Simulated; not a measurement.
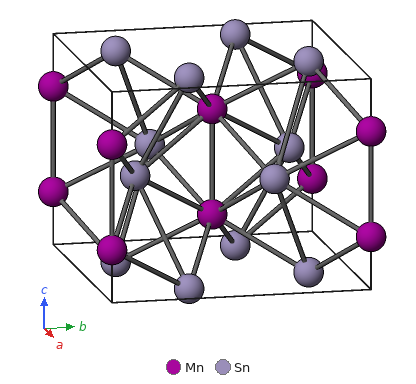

An orthographic ball-and-stick view of the structure, slightly off an axis. Atoms at the boundary of the conventional unit cell (the box) are drawn once for each face, edge or corner they touch. Cell: a = 6.64 Å, b = 6.64 Å, c = 5.41 Å, α = 90.00°, β = 90.00°, γ = 90.00°.

The structure comes from a structure as deposited in the Crystallography Open Database. Earlier steps of the study may have refined or changed the cell and positions. It went into a calculation with the program.

> Give a description of the structure.

The structure is one of MnSn2. It takes space group I4/mcm (No. 140) on a body-centred tetragonal lattice. The cell has 12 atoms, namely 4 Mn, 8 Sn. About every Mn there are eight Sn and two Mn (about 2.8 Å to Sn, 2.7 Å to Mn). Sn is linked to four Mn and three Sn (about 2.8 Å to Mn, 3.1 Å to Sn). The bonds build a three-dimensional framework.

Theory: DFT PBE, scalar-relativistic, plane waves, PAW. Numerical settings: plane waves to 420 eV, k-points about 0.19 Å⁻¹ apart, Gaussian smearing of 0.1 eV, collinear spins.

> Which atoms carry magnetic moments in this run, and how do they order?

The state reached is ferromagnetic. Sizes: Mn 2.5 μB; net moment 4.5 μB in the run's cell of 6 atoms.

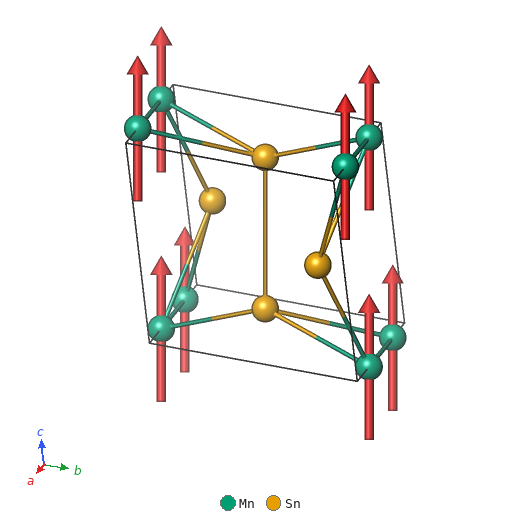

Site moments above 0.25 μB as arrows, small induced ones on non-metal atoms left out (red along the largest or up, blue against, purple across). The run's cell of 6 atoms is drawn in a reduced setting, so axes and origin can differ from the first picture.

> Is it conducting or gapped at this level?

No gap: in this calculation bands cross the Fermi level.

> How charged are the atoms, by the Bader scheme?

Mn +0.08 e; Sn -0.04 e.

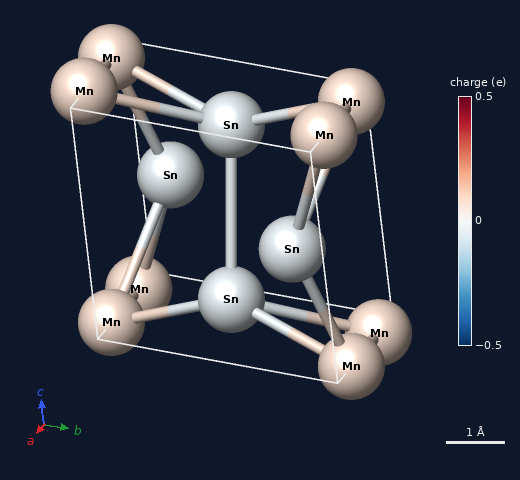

The atoms coloured by those charges. The run's cell of 6 atoms is drawn in a reduced setting, so axes and origin can differ from the first picture.

> Do the forces and the stress vanish for this geometry?

Yes. All forces vanish to within 0.01 eV/Å. The pressure is 0.0 GPa, close to zero.

Time and hardware: a run of the calculation behind this (6 atoms in its input, 2 SCF iterations) took 3.5 min (wall time) on one thread of Arm Neoverse V1. Launch command: `dft run input.yaml --threads 1 --pin off --max-ram 2560MiB --backend cpu --events-out ev --progress --plain --runs-dir out`. The host was shared, so the time is rough. The program was a development build.
